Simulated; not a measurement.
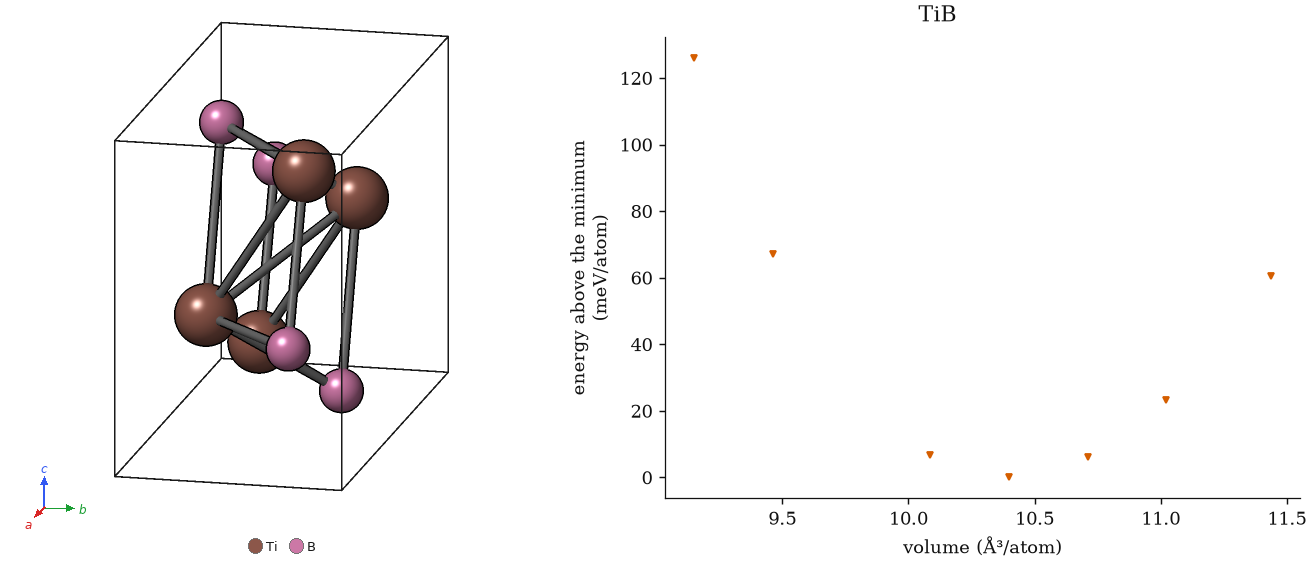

Plotted: energy above the minimum against volume for TiB, space group Pnma (No. 62). The conventional cell is drawn beside the plot.

Starting cell:
```
Ti B
1.0
     6.05863    0.00000    0.00000
     0.00000    3.03300    0.00000
     0.00000    0.00000    4.52676
Ti B
4 4
Cartesian
  1.0747 0.7582 0.5523
  4.9839 2.2747 3.9744
  1.9546 2.2747 2.8157
  4.1040 0.7582 1.7111
  0.1829 0.7582 2.7164
  5.8757 2.2747 1.8103
  2.8464 2.2747 0.4530
  3.2122 0.7582 4.0737
```

Method: third-order Birch-Murnaghan fit to density functional energies at scaled volumes of the given relaxed cell, shape and atoms relaxed at each volume (as far as symmetry leaves them free); energies count from the fitted minimum; plane waves with PAW datasets, Γ-centred k mesh. Level: PBEsol, no spin polarisation.

- wave cutoff: 420 eV
- k mesh: 6×12×8
- occupations: Gaussian
- smearing width: 0.1 eV

The point at volume 9.774 Å³/atom is left out of the plot. What does the calculation give there?

```csv
volume (Å³/atom),energy above the minimum (meV/atom)
9.774,28.1
```

Wall-clock times with 8 atoms in the input, where recorded: PBEsol fixed-volume relaxation (7 runs), 55 to 90 s each; PBEsol cell relaxation, 1.7 min. They ran on 2 threads of Arm Neoverse V1. This isn't a like-for-like benchmark. The hosts were shared, and the program was a development build.
